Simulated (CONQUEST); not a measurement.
# Run report: AlAs, single-point calculation (part 1 of 2)

The run: single-point calculation of AlAs (4 atoms in the cell). Method and program: Kohn-Sham DFT of a periodic cell, PBE, PseudoDojo NC PBE, no spin polarisation (CONQUEST 1.3).

The structure derives from an entry of the Crystallography Open Database. It belongs to a series of runs on one base structure; here: atoms moved at random by about 0.05 A.

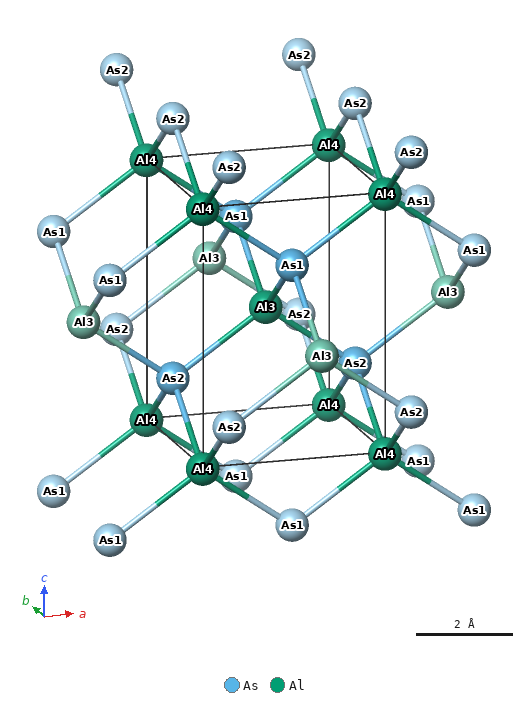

*The structure (ball-and-stick view of the cell of the calculation, seen slightly off an axis; neighbours outside the cell are drawn fainter; atoms are numbered from 1 in the order of the input).*

Near neighbours in the crystal (not all of them lie inside the picture): As has 4 Al at 2.39 to 2.50 Å; Al has 4 As at 2.39 to 2.50 Å.

### Input file
```
IO.Title AlAs
IO.Coordinates coords.dat
IO.FractionalAtomicCoords T
IO.Iprint 2
IO.Iprint_init 1
General.NumberOfSpecies 2
General.PseudopotentialType hamann
AtomMove.TypeOfRun static
AtomMove.FullStress T
Grid.GridCutoff 120
DM.SolutionMethod ordern
DM.L_range 8
DM.LVariations 60
minE.LTolerance 1e-6
minE.SCTolerance 1e-5
SC.MaxIters 100
IO.AtomChargeOutput T
%block ChemicalSpeciesLabel
1 74.920 As
2 26.980 Al
%endblock
```

Machine: 1 thread of Intel Xeon @ 2.50GHz (Skylake/Cascade Lake), 16 GiB of memory available, shared host.

Launch command:
```bash
OMP_NUM_THREADS=1 Conquest
```

### Output
```
Simulation cell dimensions:     7.5642 a0 x     7.5642 a0 x    10.6974 a0

      Atomic coordinates (a0)
         Atom         X         Y         Z  Species
            1    3.6854    7.5470    8.0183        1
            2    7.4675    3.7650    2.6696        1
            3    3.7722    3.8157    5.2702        2
            4    7.5543    0.0337   10.6189        2
        This calculation includes non-local pseudopotentials,
         with a maximum core radius of      8.23709393

WARNING: S range greater than L !     17.019398162250      8.000000000000

    Job title: AlAs
    Job to be run: static calculation

    Ground state search:
      Support functions represented with PAO basis
      1:1 PAO to SF mapping
      Non-spin-polarised electrons
      Solving for the K matrix using order N with LNV

    Integration grid size:     40 x   40 x   60

    Integration grid spacing:  0.189 a0 x 0.189 a0 x 0.178 a0

    Number of species:  2
    --------------------------------------------------------
    |   #  mass (au)  Charge (e)  SF Rad (a0)  NSF  Label  |
    --------------------------------------------------------
    |   1     74.920      15.000        7.186    9  As     |
    |   2     26.980       3.000        8.510    4  Al     |
    --------------------------------------------------------
          SCF tolerance:                 0.00001000
          SCF iterations:               100
          O(N) tolerance:                0.00000100
          O(N) iterations:               60

          Density Matrix range  =  8.0000 a0

    The functional used will be GGA PBE96

           radial cut-off to be used is taken to be max PAO cut-off radius for this species:    6.962356

           greatest ang. mom. for making density from PAOs:  2

           radial cut-off to be used is taken to be max PAO cut-off radius for this species:    8.237094

           greatest ang. mom. for making density from PAOs:  1
    Minimum blocs/proc is     1500. Maximum blocs/proc is     1500
    set_atom_dens: In set_atomic_density, electrons :      36.000000000000
    InvS: starting loop
    InvS: Iter:   1   omega:      0.92788 deltaomega:      0.92788 R:      0.18891
    InvS: Iter:   2   omega:      0.87134 deltaomega:     -0.05653 R:      0.18307
    InvS: Iter:   3   omega:      0.78585 deltaomega:     -0.08549 R:      0.17385
    InvS: Iter:   4   omega:      0.66893 deltaomega:     -0.11692 R:      0.16040
    InvS: Iter:   5   omega:      0.52400 deltaomega:     -0.14493 R:      0.14196
    InvS: Iter:   6   omega:      0.37724 deltaomega:     -0.14676 R:      0.12045
    InvS: Iter:   7   omega:      0.27274 deltaomega:     -0.10450 R:      0.10242
    InvS: Iter:   8   omega:      0.21063 deltaomega:     -0.06211 R:      0.09001
    InvS: Iter:   9   omega:      0.14736 deltaomega:     -0.06327 R:      0.07528
    InvS: Iter:  10   omega:      0.07866 deltaomega:     -0.06870 R:      0.05500
    InvS: Iter:  11   omega:      0.02764 deltaomega:     -0.05102 R:      0.03261
    InvS: Iter:  12   omega:      0.00581 deltaomega:     -0.02183 R:      0.01495
    InvS: Iter:  13   omega:      0.00185 deltaomega:     -0.00396 R:      0.00844
    InvS: Iter:  14   omega:      0.00190 deltaomega:      0.00005 R:      0.00854
    InvS: truncation error reached after  14 iterations

    Screened ion int: energy:    -165.212796247452 Ha

    new_SC_potl: Starting.  Tolerance:  0.10000E-04

    PulayMixSC: Starting Pulay mixing, A_up =  0.500 A_dn =  0.500
    PulayMixSC: Spin non-polarised calculation.

    FindDM: tol:    0.0000010000  number of L iterations:    60
    InitMcW: electrons:       36.00 orbitals:       52.00
    InitMcW: SX is           25.872737
    InitMcW: SX/no is         0.995105
    InitMcW: mubar, lambda for spin = 1 are:        -0.639163        2.091606
    McWMin: iteration   1 energy for spin 1      -13.508378 Ha mid-point:         0.677208
    McWMin: iteration   2 energy for spin 1      -14.163979 Ha mid-point:         0.630133
    McWMin: iteration   3 energy for spin 1      -14.863381 Ha mid-point:         0.633715
    McWMin: iteration   4 energy for spin 1      -15.567987 Ha mid-point:         0.634209
    McWMin: iteration   5 energy for spin 1      -16.231706 Ha mid-point:         0.628365
    McWMin: iteration   6 energy for spin 1      -16.818112 Ha mid-point:         0.604253
    McWMin: iteration   7 energy for spin 1      -17.273288 Ha mid-point:         0.522284
    McWMin: iteration   8 energy for spin 1      -17.418061 Ha mid-point:         0.458203
    McWMin: rounding error found, spin:   1        0.458203      -17.418061        0.407593      -17.413631
    McWMin: after   9 iterations, energy is       -34.827262 Ha

    earlyDM: starting
    earlyDM: iteration:   1 Energy:       -33.571937 Ha Residual:     0.200762E+02
    earlyDM: dE        -0.058331 Ha linearity:         0.008659
    earlyDM: iteration:   2 Energy:       -33.633458 Ha Residual:     0.183243E+02
    earlyDM: transition to lateDM after   2 iterations
    lateDM:  iteration:   1 Energy:       -33.633458 Ha Residual:     0.135108E+01
    lateDM: R2 is     0.113547E+01
    lateDM: Residual before electron gradient correction:     0.891378E+01
    lateDM: New residual:     0.825145E+00
    lateDM:  iteration:   2 Energy:       -34.089712 Ha Residual:     0.825145E+00
    lateDM: R2 is     0.826774E+00
    lateDM: Residual before electron gradient correction:     0.515909E+01
    lateDM: New residual:     0.611773E+00
    lateDM:  iteration:   3 Energy:       -34.610159 Ha Residual:     0.611773E+00
    lateDM: R2 is     0.723110E+00
    lateDM: Residual before electron gradient correction:     0.335821E+01
    lateDM: New residual:     0.510987E+00
    lateDM:  iteration:   4 Energy:       -35.043845 Ha Residual:     0.510987E+00
    lateDM: R2 is     0.644573E+00
    lateDM: Residual before electron gradient correction:     0.178826E+01
    lateDM: New residual:     0.392110E+00
    lateDM:  iteration:   5 Energy:       -35.367265 Ha Residual:     0.392110E+00
    lateDM: R2 is     0.525768E+00
    lateDM: Residual before electron gradient correction:     0.137219E+01
    lateDM: New residual:     0.412124E+00
    lateDM:  iteration:   6 Energy:       -35.509263 Ha Residual:     0.412124E+00
    lateDM: R2 is     0.497395E+00
    lateDM: Residual before electron gradient correction:     0.103356E+02
    lateDM: New residual:     0.652603E+00
    lateDM:  iteration:   7 Energy:       -34.995941 Ha Residual:     0.652603E+00
    lateDM: R2 is     0.688146E+00
    lateDM: Residual before electron gradient correction:     0.191507E+01
    lateDM: New residual:     0.520693E+00
    lateDM:  iteration:   8 Energy:       -35.402973 Ha Residual:     0.520693E+00
    lateDM: R2 is     0.622316E+00
    lateDM: Residual before electron gradient correction:     0.784042E+00
    lateDM: New residual:     0.267654E+00
    lateDM:  iteration:   9 Energy:       -35.757706 Ha Residual:     0.267654E+00
    lateDM: R2 is     0.388497E+00
    lateDM: Residual before electron gradient correction:     0.888251E+00
    lateDM: New residual:     0.287057E+00
    lateDM:  iteration:  10 Energy:       -35.785847 Ha Residual:     0.287057E+00
    lateDM: R2 is     0.468734E+00
    lateDM: Residual before electron gradient correction:     0.719754E+00
    lateDM: New residual:     0.235869E+00
[... 29 further cycles ...]
    lateDM:  iteration:  40 Energy:       -36.022242 Ha Residual:     0.489058E-05
    lateDM: R2 is     0.220874E-02
    lateDM: Residual before electron gradient correction:     0.112816E-02
    lateDM: New residual:     0.434899E-05
    lateDM:  iteration:  41 Energy:       -36.022244 Ha Residual:     0.434899E-05
    lateDM: R2 is     0.214289E-02
    lateDM: Residual before electron gradient correction:     0.111176E-02
    lateDM: New residual:     0.349479E-05
    lateDM:  iteration:  42 Energy:       -36.022246 Ha Residual:     0.349479E-05
    lateDM: R2 is     0.202599E-02
    lateDM: Residual before electron gradient correction:     0.110863E-02
    lateDM: New residual:     0.271856E-05
    lateDM:  iteration:  43 Energy:       -36.022248 Ha Residual:     0.271856E-05
    lateDM: R2 is     0.171654E-02
    lateDM: Residual before electron gradient correction:     0.110500E-02
    lateDM: New residual:     0.218061E-05
    lateDM:  iteration:  44 Energy:       -36.022249 Ha Residual:     0.218061E-05
    lateDM: R2 is     0.160903E-02
    lateDM: Residual before electron gradient correction:     0.110429E-02
    lateDM: New residual:     0.215174E-05
    lateDM:  iteration:  45 Energy:       -36.022249 Ha Residual:     0.215174E-05
    lateDM: R2 is     0.147341E-02
    lateDM: Residual before electron gradient correction:     0.110134E-02
    lateDM: New residual:     0.200353E-05
    lateDM:  iteration:  46 Energy:       -36.022250 Ha Residual:     0.200353E-05
    lateDM: R2 is     0.156406E-02
    lateDM: Residual before electron gradient correction:     0.109753E-02
    lateDM: New residual:     0.166377E-05
    lateDM:  iteration:  47 Energy:       -36.022251 Ha Residual:     0.166377E-05
    lateDM: R2 is     0.138116E-02
    lateDM: Residual before electron gradient correction:     0.109511E-02
    lateDM: New residual:     0.129531E-05
    lateDM:  iteration:  48 Energy:       -36.022252 Ha Residual:     0.129531E-05
    lateDM: R2 is     0.127474E-02
    lateDM: Residual before electron gradient correction:     0.110310E-02
    lateDM: New residual:     0.105276E-05
    lateDM:  iteration:  49 Energy:       -36.022253 Ha Residual:     0.105276E-05
    lateDM: R2 is     0.108680E-02
    lateDM: Residual before electron gradient correction:     0.110663E-02
    lateDM: New residual:     0.945550E-06

    lateDM: reached residual of     0.945550E-06 after  49 iterations

          Harris-Foulkes Energy            :      -216.677096775958574 Ha
          (TS=0 as O(N) or entropic contribution is negligible)
          DFT Total Energy                 :      -216.633432733528736 Ha
          Total number of electrons        :        35.999999999999716
    PulayMixSC: Pulay iteration     1 residual:              0.24546E-02

    FindDM: tol:    0.0000010000  number of L iterations:    60
```
